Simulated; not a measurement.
# In$_{2}$O$_{3}$: single-point calculation (part 2 of 2)

In$_{2}$O$_{3}$ (Ia-3, 40 atoms in the cell); DFT PBE, scalar-relativistic, plane waves, PAW, no spin polarisation; cutoff 420 eV, 4×4×4 k-mesh, Gaussian smearing of 0.1 eV. The structure derives from an entry of the Crystallography Open Database.

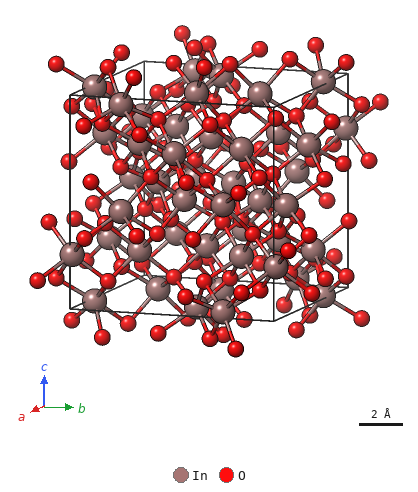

Fig. 1: The input geometry (ball-and-stick view of the cell 2 times as large as that of the calculation, set on its symmetry axes, seen slightly off an axis; bonded neighbours outside the cell are drawn too).

Log, continued:
```
  k-point 0: bands = ["-9.1347", "-8.5001", "-8.5001", "-8.4606", "-8.4606", "-8.4606", "-8.3306", "-8.3306", "-8.3306", "-8.3027", "-8.3027", "-8.3027", "-8.0240", "-8.0240", "-8.0240", "-7.9838", "-7.9838", "-7.9813", "-7.9813", "-7.9813", "-7.8973", "-7.8973", "-7.8973", "-7.5153", "-3.6791", "-3.6791", "-3.6791", "-3.5522", "-3.5408", "-3.5408", "-3.5348", "-3.5348", "-3.5348", "-3.4898", "-3.4898", "-3.4898", "-3.4837", "-3.4837", "-3.4730", "-3.4730",
      "-3.4730", "-3.4417", "-3.4296", "-3.4296", "-3.4296", "-3.4131", "-3.4100", "-3.4100", "-3.4100", "-3.3959", "-3.3959", "-3.3787", "-3.3787", "-3.3787", "-3.3657", "-3.3657", "-3.3657", "-3.3422", "-3.3267", "-3.3267", "-3.3267", "-3.3130", "-3.3130", "-3.2715", "-3.2715", "-3.2715", "-3.2655", "-3.2655", "-3.2655", "-3.2508", "-3.2394", "-3.2394", "-3.1945", "-3.1945", "-3.1945", "-3.1650", "-3.1650", "-3.1650", "-3.1512", "-3.1512",
      "-3.1512", "-3.1155", "-3.1155", "-3.1003", "-3.0061", "-2.9717", "-2.9717", "-2.9717", "-2.9601", "-2.9601", "-2.9601", "-2.9537", "-2.9537", "-2.9354", "-2.9354", "-2.9354", "-2.3923", "-2.3923", "-2.3923", "-2.3249", "-2.3249", "-1.9907", "-1.9907", "-1.9907", "3.3629", "3.3629", "3.4629", "4.1957", "4.1957", "4.2831", "4.2831", "4.2831", "4.2945", "4.2945", "4.2945", "4.3629", "4.3629", "4.3629", "4.3712", "5.0411",
      "5.0411", "5.0411", "5.3580", "5.3580", "5.3580", "5.6901", "5.6901", "5.6901", "5.7460", "5.7460", "5.7460", "5.8524", "5.9461", "6.5186", "6.5186", "6.5443", "6.5443", "6.5443", "6.9023", "6.9023", "6.9023", "6.9736", "6.9736", "6.9736", "6.9931", "6.9931", "6.9931", "7.3385", "7.3385", "7.3385", "7.4394", "7.4596", "7.4596", "7.8053", "7.8053", "7.9739", "7.9739", "7.9739", "8.0285", "8.0285",
      "8.0285", "8.2994", "8.2994", "8.2994", "8.4653", "8.4653", "8.4653", "8.5375", "8.5375", "8.5797", "8.5797", "8.5797", "8.6283", "8.8141", "8.8141", "8.8141", "9.8645", "14.0013", "14.0013", "14.0013", "14.0817", "14.2355", "14.2355", "14.2355", "14.4568", "14.4568", "14.4831", "14.4831", "14.4831", "15.0782", "15.0782", "15.2665", "15.4594", "15.4594", "15.4594", "16.0371", "16.5362", "16.5362", "16.5362", "16.6447",
      "16.6447", "16.6447", "17.4493", "17.4493"]
  k-point 1: bands = ["-9.0648", "-8.6397", "-8.5627", "-8.5306", "-8.4764", "-8.4056", "-8.3786", "-8.3153", "-8.2708", "-8.2602", "-8.2599", "-8.2086", "-8.0697", "-8.0555", "-8.0470", "-8.0234", "-8.0191", "-7.9867", "-7.9641", "-7.9373", "-7.8784", "-7.8688", "-7.8264", "-7.5631", "-3.6628", "-3.6538", "-3.6265", "-3.5716", "-3.5528", "-3.5523", "-3.5395", "-3.5380", "-3.5268", "-3.5142", "-3.5102", "-3.5087", "-3.4986", "-3.4759", "-3.4750", "-3.4680",
      "-3.4622", "-3.4553", "-3.4491", "-3.4444", "-3.4347", "-3.4340", "-3.4180", "-3.4176", "-3.4149", "-3.4140", "-3.4001", "-3.3884", "-3.3881", "-3.3761", "-3.3652", "-3.3574", "-3.3554", "-3.3373", "-3.3287", "-3.3228", "-3.3129", "-3.3093", "-3.2879", "-3.2876", "-3.2739", "-3.2641", "-3.2638", "-3.2523", "-3.2500", "-3.2371", "-3.2338", "-3.2245", "-3.1970", "-3.1876", "-3.1805", "-3.1673", "-3.1556", "-3.1461", "-3.1377", "-3.1340",
      "-3.1288", "-3.1225", "-3.1205", "-3.1071", "-3.0901", "-3.0770", "-3.0609", "-3.0443", "-3.0421", "-2.9821", "-2.9646", "-2.8761", "-2.8710", "-2.8530", "-2.8095", "-2.6752", "-2.4596", "-2.3914", "-2.3716", "-2.3312", "-2.3091", "-2.0671", "-2.0598", "-2.0451", "3.4020", "3.4969", "3.5552", "3.7733", "3.9524", "3.9827", "4.0513", "4.0565", "4.1437", "4.1823", "4.5043", "4.5283", "4.6171", "4.6172", "4.9792", "4.9900",
      "5.0621", "5.0878", "5.3746", "5.3899", "5.4466", "5.5790", "5.6705", "5.7488", "5.7578", "5.8060", "5.9748", "5.9860", "6.1829", "6.1981", "6.3571", "6.4229", "6.4443", "6.5705", "6.6690", "6.7106", "6.7965", "6.8220", "7.0143", "7.0755", "7.1311", "7.1631", "7.1717", "7.2901", "7.3336", "7.4522", "7.4587", "7.4904", "7.6905", "7.7073", "7.7931", "7.8523", "7.8580", "7.8978", "7.9373", "7.9725",
      "8.1003", "8.2087", "8.2514", "8.2734", "8.3780", "8.4189", "8.4742", "8.5110", "8.5417", "8.5759", "8.5929", "8.6199", "8.6809", "8.7643", "8.7971", "8.8045", "10.6250", "13.1876", "13.7705", "13.8197", "13.8391", "13.9136", "14.2450", "14.3957", "14.5013", "14.6097", "14.7442", "14.9262", "14.9766", "15.0442", "15.1023", "15.3031", "15.5484", "15.6015", "15.6724", "15.9093", "16.2055", "16.2309", "16.4723", "16.5172",
      "16.8639", "16.9775", "17.4070", "17.4187"]
  k-point 2: bands = ["-8.8774", "-8.8774", "-8.5859", "-8.5859", "-8.4639", "-8.4639", "-8.2860", "-8.2860", "-8.2529", "-8.2529", "-8.1650", "-8.1650", "-8.1312", "-8.1312", "-8.0669", "-8.0669", "-8.0049", "-8.0049", "-7.9426", "-7.9426", "-7.8478", "-7.8478", "-7.6842", "-7.6842", "-3.6233", "-3.6233", "-3.5911", "-3.5911", "-3.5594", "-3.5594", "-3.5467", "-3.5467", "-3.5349", "-3.5349", "-3.5173", "-3.5173", "-3.4941", "-3.4941", "-3.4928", "-3.4928",
      "-3.4665", "-3.4665", "-3.4453", "-3.4453", "-3.4395", "-3.4395", "-3.4364", "-3.4364", "-3.4076", "-3.4076", "-3.4055", "-3.4055", "-3.3790", "-3.3790", "-3.3695", "-3.3695", "-3.3456", "-3.3456", "-3.3263", "-3.3263", "-3.3022", "-3.3022", "-3.2716", "-3.2716", "-3.2638", "-3.2638", "-3.2457", "-3.2457", "-3.2315", "-3.2315", "-3.2132", "-3.2132", "-3.1828", "-3.1828", "-3.1804", "-3.1804", "-3.1543", "-3.1543", "-3.1464", "-3.1464",
      "-3.1313", "-3.1313", "-3.1275", "-3.1275", "-3.1083", "-3.1083", "-3.0437", "-3.0437", "-3.0284", "-3.0284", "-2.9108", "-2.9108", "-2.8231", "-2.8231", "-2.6283", "-2.6283", "-2.4080", "-2.4080", "-2.3778", "-2.3778", "-2.1993", "-2.1993", "-2.1444", "-2.1444", "3.5118", "3.5118", "3.7837", "3.7837", "3.8148", "3.8148", "3.8817", "3.8817", "3.9727", "3.9727", "4.5952", "4.5952", "4.7122", "4.7122", "5.0044", "5.0044",
      "5.1943", "5.1943", "5.5302", "5.5302", "5.6337", "5.6337", "5.6833", "5.6833", "5.7238", "5.7238", "6.0964", "6.0964", "6.2321", "6.2321", "6.3376", "6.3376", "6.5832", "6.5832", "6.6400", "6.6400", "6.7410", "6.7410", "6.8683", "6.8683", "6.9776", "6.9776", "7.1446", "7.1446", "7.4067", "7.4067", "7.6134", "7.6134", "7.6752", "7.6752", "7.8136", "7.8136", "7.9203", "7.9203", "7.9785", "7.9785",
      "8.1980", "8.1980", "8.2653", "8.2653", "8.3512", "8.3512", "8.4603", "8.4603", "8.5451", "8.5451", "8.6264", "8.6264", "8.6763", "8.6763", "8.7937", "8.7937", "11.9156", "11.9156", "13.6621", "13.6621", "13.7097", "13.7097", "14.4722", "14.4722", "14.5454", "14.5454", "14.9706", "14.9706", "15.1062", "15.1062", "15.3565", "15.3565", "15.6480", "15.6480", "15.9071", "15.9071", "16.1800", "16.1800", "16.3362", "16.3362",
      "16.9034", "16.9034", "17.2986", "17.2986"]
  k-point 7: bands = ["-8.6980", "-8.6980", "-8.6980", "-8.5961", "-8.5961", "-8.5961", "-8.3847", "-8.3591", "-8.3591", "-8.3591", "-8.1003", "-8.1003", "-8.0789", "-8.0789", "-8.0335", "-8.0335", "-8.0335", "-7.8870", "-7.8870", "-7.8870", "-7.8601", "-7.7664", "-7.7664", "-7.7664", "-3.5884", "-3.5884", "-3.5881", "-3.5881", "-3.5881", "-3.5641", "-3.5641", "-3.5641", "-3.5417", "-3.5159", "-3.5159", "-3.5159", "-3.4918", "-3.4918", "-3.4864", "-3.4864",
      "-3.4864", "-3.4654", "-3.4654", "-3.4654", "-3.4455", "-3.4455", "-3.4259", "-3.4259", "-3.4259", "-3.4198", "-3.4198", "-3.4198", "-3.4117", "-3.3710", "-3.3710", "-3.3710", "-3.3329", "-3.3329", "-3.3329", "-3.3251", "-3.2664", "-3.2664", "-3.2664", "-3.2635", "-3.2635", "-3.2635", "-3.2380", "-3.2380", "-3.2380", "-3.2354", "-3.2354", "-3.2354", "-3.1675", "-3.1675", "-3.1675", "-3.1661", "-3.1661", "-3.1570", "-3.1488", "-3.1488",
      "-3.1488", "-3.1428", "-3.1428", "-3.1428", "-3.1307", "-3.1307", "-3.1307", "-3.1012", "-3.1012", "-3.1012", "-2.6493", "-2.6493", "-2.6232", "-2.6232", "-2.5122", "-2.5122", "-2.5122", "-2.4330", "-2.4223", "-2.4223", "-2.4223", "-2.2704", "-2.2704", "-2.2704", "3.3746", "3.3746", "3.3746", "3.5945", "3.5945", "3.5945", "4.2889", "4.2889", "4.2889", "4.3372", "4.9620", "4.9704", "4.9704", "4.9704", "5.0371", "5.0371",
      "5.0371", "5.0890", "5.0890", "5.0890", "5.3458", "5.3458", "5.3458", "5.8111", "5.8111", "5.8111", "5.8111", "5.9497", "6.1923", "6.1923", "6.3303", "6.3303", "6.5587", "6.5587", "6.5587", "6.8538", "6.8538", "6.8538", "6.8816", "6.8816", "7.0607", "7.0607", "7.0607", "7.4875", "7.4875", "7.5549", "7.5549", "7.5549", "7.5636", "7.5636", "7.5636", "7.9304", "7.9758", "7.9758", "8.0458", "8.0458",
      "8.0458", "8.3703", "8.3703", "8.3703", "8.4982", "8.4982", "8.5469", "8.5775", "8.5775", "8.5775", "8.5963", "8.5963", "8.5963", "8.6792", "8.6792", "8.6792", "12.6920", "12.6920", "12.6920", "12.7528", "12.7528", "12.7528", "14.5951", "14.5951", "14.5951", "14.7136", "15.1782", "15.1782", "15.1782", "15.5884", "15.7092", "15.7092", "15.7092", "15.9040", "15.9040", "15.9040", "16.0183", "16.2350", "16.7528", "16.7528",
      "16.7528", "17.6741", "17.6741", "17.6741"]
```

Results in brief:

- outcome: converged
- space group (tolerance 0.01 Å): Ia-3 (206)
- electrons treated: 352
- free energy: −103184.6710 eV
- Fermi energy: 9.350 eV
- gap on the k-point mesh: 1.05 eV
- pressure: 9.54 GPa
- largest force (length of the vector): 1.433 eV/Å
- hardware: 8 threads of Intel Xeon @ 2.70GHz, 189 GiB of memory available, shared host
- wall time: 7.9 s (CPU time 55 s)
- peak memory: 4 GiB

Remarks:

The cell is under a pressure of 9.5 GPa at this level, so it is not at its volume of zero pressure.
